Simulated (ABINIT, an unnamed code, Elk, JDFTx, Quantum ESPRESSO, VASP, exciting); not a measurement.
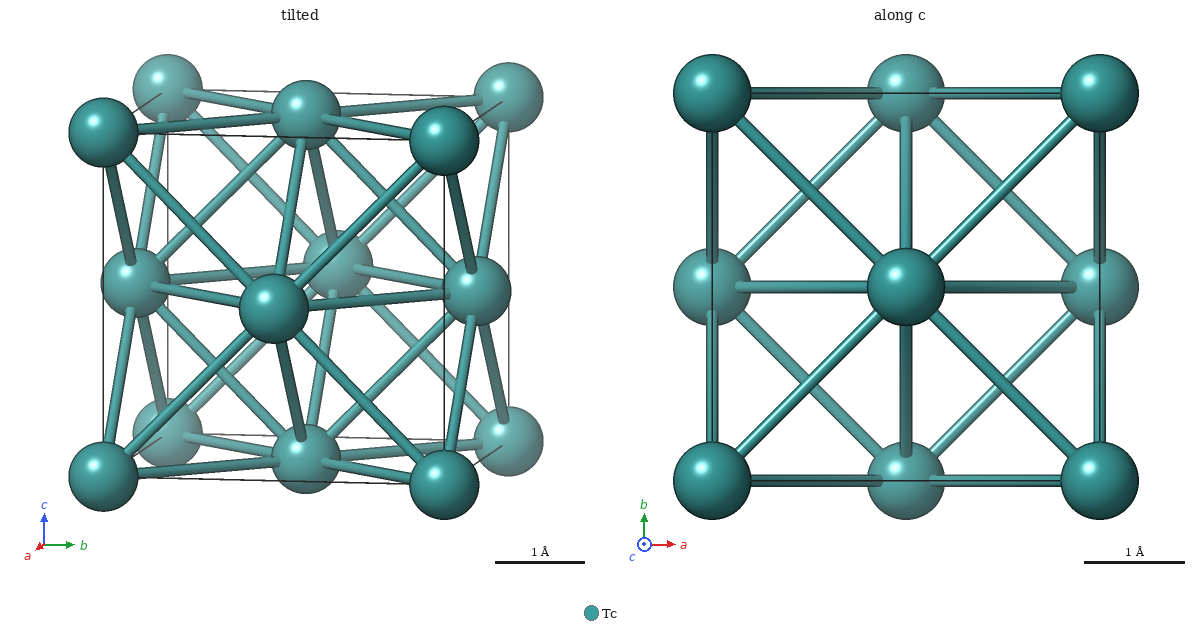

Tc, face-centred cubic (Cu type), space group Fm-3m (No. 225), a = 3.900 Å, b = 3.900 Å, c = 3.900 Å, α = 90.00°, β = 90.00°, γ = 90.00° (14.83 Å³/atom). An orthographic ball-and-stick view of the structure, slightly off an axis and along the c axis. Lines trace the edges of the conventional unit cell. The cell is a structure as deposited in the Crystallography Open Database. This isn't the form of Tc at room conditions, which is hcp.

The cell was scaled uniformly, at fixed shape and fractional positions, in seven programs or potential sets. Alike in all runs: functional PBE; k mesh 12 × 12 × 12 on the run's cell of 1 atom; occupations fermi-dirac, width 0.05 eV; no spin polarisation; no spin-orbit coupling.

Energies from unnamed-code LAPW (all-electron):

```tsv
volume (Å³/atom)	E − E(lowest point) (meV/atom)
13.940	21.93
14.237	4.73
14.533	0.00
14.830	6.42
15.126	22.80
15.423	48.08
15.720	81.29
```

Fit a third-order Birch-Murnaghan equation of state to these points.

V0 = 14.51 Å³/atom (a0 = 3.871 Å), B0 = 297 GPa and B0′ = 4.5. V0 lies 2.2 % below the volume of the cell as given.

The same fit in all programs:

| program | V0 (Å³/atom) | a0 (Å) | B0 (GPa) | B0′ |
| --- | --- | --- | --- | --- |
| unnamed-code LAPW (all-electron) | 14.51 | 3.871 | 297 | 4.5 |
| Elk (all-electron) | 14.51 | 3.871 | 298 | 4.5 |
| ABINIT (JTH PAW PBE v2.0) | 14.48 | 3.870 | 298 | 4.7 |
| VASP (PBE potentials, release 64 Tc_pv) | ? | ? | ? | ? |
| JDFTx (PseudoDojo 0.5 standard) | 14.52 | 3.873 | 297 | 4.5 |
| Quantum ESPRESSO (SSSP 1.3 efficiency) | 14.51 | 3.872 | 296 | 4.5 |
| exciting (all-electron) | 14.52 | 3.873 | 300 | 4.8 |

Estimate the row of VASP (PBE potentials, release 64 Tc_pv).

V0 = 14.48 Å³/atom, a0 = 3.869 Å, B0 = 298 GPa and B0′ = 4.5. The other rows span 14.48 to 14.52 Å³/atom and 296 to 300 GPa.

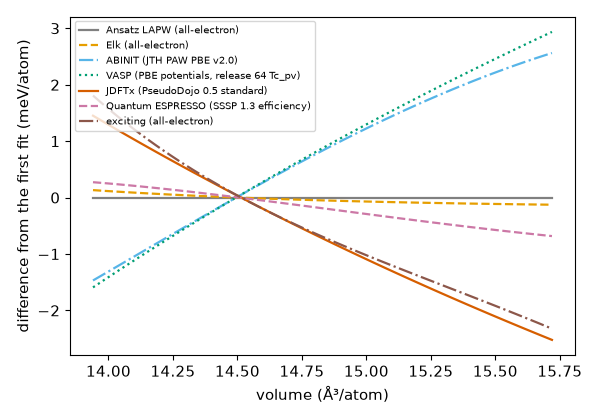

Each fitted curve, counted from its own minimum, less that of unnamed-code LAPW (all-electron). With one functional throughout, the spread comes from potentials, basis sets and numerical settings; B0′ is uncertain by a few tenths over so narrow a range.

Wall-clock times, where recorded: PBE equation of state in the unnamed code, 44 s on one thread. The hosts were shared, so the times are rough. The unnamed code was a development build. The version of Quantum ESPRESSO was 7.5.
